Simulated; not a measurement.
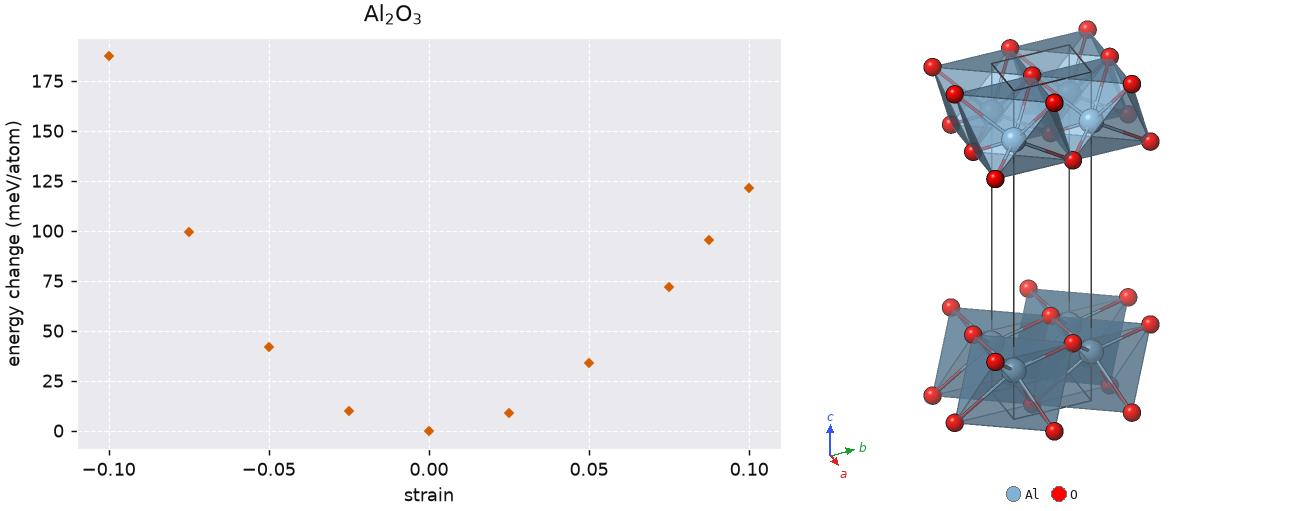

The plot gives the computed energy change against strain for Al₂O₃, space group P-6m2 (No. 187). The cell is drawn beside the plot.

Starting cell:
```yaml
crystal:
  lattice:
    - [2.86231, 0.00000, 0.00000]
    - [-1.43115, 2.47883, 0.00000]
    - [0.00000, 0.00000, 9.31962]
  atoms:
    - { symbol: Al, position: [0.00000, 0.00000, 0.14876] }
    - { symbol: Al, position: [0.00000, 0.00000, 0.85124] }
    - { symbol: O, position: [0.33333, 0.66667, 0.22158] }
    - { symbol: O, position: [0.66667, 0.33333, 0.00000] }
    - { symbol: O, position: [0.33333, 0.66667, 0.77842] }
```

How it was computed, with an electronic-structure code: homogeneous strain of a crystal along one Voigt pattern with engineering shear, fractional coordinates fixed, by plane-wave density functional theory with PAW datasets, free energies less that of the undisturbed cell, pressure positive in compression; scalar-relativistic. Level: PBEsol, no spin polarisation.

```tsv
setting	value
wave cutoff	420 eV
k mesh	12×12×4
occupations	Gaussian
smearing width	0.05 eV
k shift	(0, 0, 0) (mesh steps)
start	relaxed
strain pattern	(0, 1, 0, 0, 0, 0) (xx yy zz yz xz xy with engineering shear)
```

From this curve and the settings, what does the calculation give for the tensile stress summed over the strain pattern, pressure and gap on the k mesh at the same points?

The tensile stress summed over the strain pattern rises from −50.6 GPa at strain −0.1000 to 26.4 GPa at 0.1000, and changes sign near 0.000. The pressure falls from 24.1 GPa at strain −0.1000 to −12.5 GPa at 0.1000, and changes sign near 0.000. The gap on the k mesh stays open and runs from 6.201 eV at strain −0.1000 to 3.646 eV at 0.1000.

| strain | tensile stress summed over the strain pattern (GPa) | pressure (GPa) | gap on the k mesh (eV) |
| --- | --- | --- | --- |
| −0.1000 | −50.6 | 24.1 | 6.201 |
| −0.0750 | −34.9 | 16.5 | 5.920 |
| −0.0500 | −21.4 | 10.1 | 5.592 |
| −0.0250 | −9.8 | 4.6 | 5.260 |
| 0.0000 | 0.0 | 0.0 | 4.927 |
| 0.0250 | 8.4 | −4.0 | 4.590 |
| 0.0500 | 15.4 | −7.3 | 4.262 |
| 0.0750 | 21.4 | −10.1 | 3.947 |
| 0.0875 | 24.0 | −11.4 | 3.795 |
| 0.1000 | 26.4 | −12.5 | 3.646 |

Time and hardware: 10 of the runs behind this (PBEsol single point; inputs of 5 atoms) took 6.4 to 23 s of wall time each (median 14 s), on one thread of Intel Xeon Platinum 8259CL (Skylake/Cascade Lake). Launch command: `dft run input.yaml --threads 1 --pin off --max-ram 2560MiB --backend cpu --events-out ev --progress --plain --runs-dir out`. The hosts were shared, and the program was a development build.
